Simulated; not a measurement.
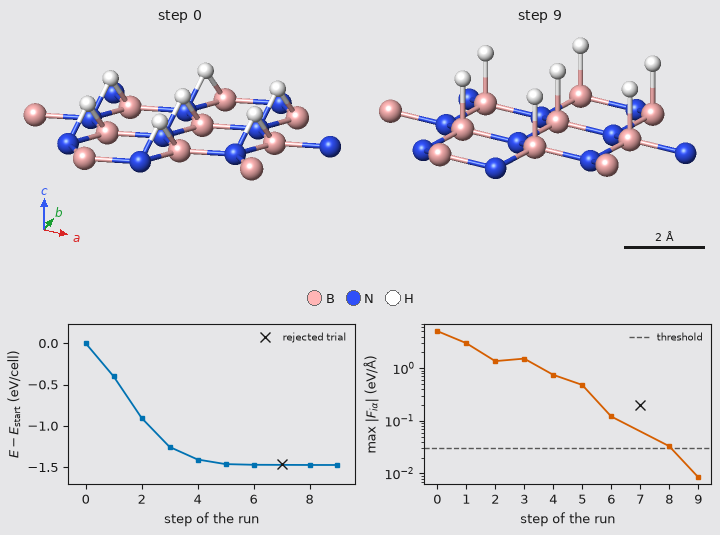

First and last geometry of a constrained relaxation of a slab of composition B₃HN₃ (cut from the R3m phase), with the history of the run. Style: ball-and-stick. Shown: the atoms within 4.2 Å of the atom that moves most (axes of the 3 × 3 repeat of the cell, outlined in the plane, without the vacuum), slightly off an axis.

Case: H put at a bridge B-N site. The slab is the (0 0 1) face of BN with H on it. 2 atoms are held fixed.

These are results of an electronic-structure code, DFT PBE+D3(BJ), scalar-relativistic, plane waves, PAW, not measurements. Set-up: plane-wave cutoff 420 eV; k-point mesh 12 × 12 × 1; occupations gaussian; smearing width 0.05 eV; collinear spin; dipole correction; atoms relaxed in a fixed cell; force threshold 0.03 eV/Å; at most 70 steps.

Q: Did the run converge, and what did it change?

A: It converged. Over 8 accepted moves (9 points after the start) the energy falls by 1.473 eV per cell of the calculation. The largest force component left free by the constraints goes from 5.1 to 0.0085 eV/Å. The line search rejected the trial step at point 7 of the run, counted from 0. The H atom moves most: 0.78 Å at 45° to the normal (+c side). Largest moves by element: H 0.78 Å, N 0.22 Å, B 0.21 Å. The cell stays as it was. Some distances before and after: H–N 1.155 → 2.148 Å, B–H 1.156 → 1.322 Å, B–N 1.447 → 1.471 Å. Among the angles between lasting bonds that change: N–B–H 108.2° → 100.4°, N–B–N 120.0° → 116.8°, B–N–B 120.0° → 116.8°. The program noted that the starting moments weren't kept.

Limits of the set-up: the periodic images lie only 2.5 Å apart, so the values are limited by the cell's size.

Cost: the PBE+D3(BJ) relaxation behind this (7 atoms in its input) took 9.3 min on one thread of Arm Neoverse V1, with a peak memory of 0.51 GiB. Launch command: `dft run input.yaml --threads 1 --pin off --max-ram 2560MiB --backend cpu --events-out ev --progress --plain --runs-dir out`. The host was shared with other jobs. The program was a development build.
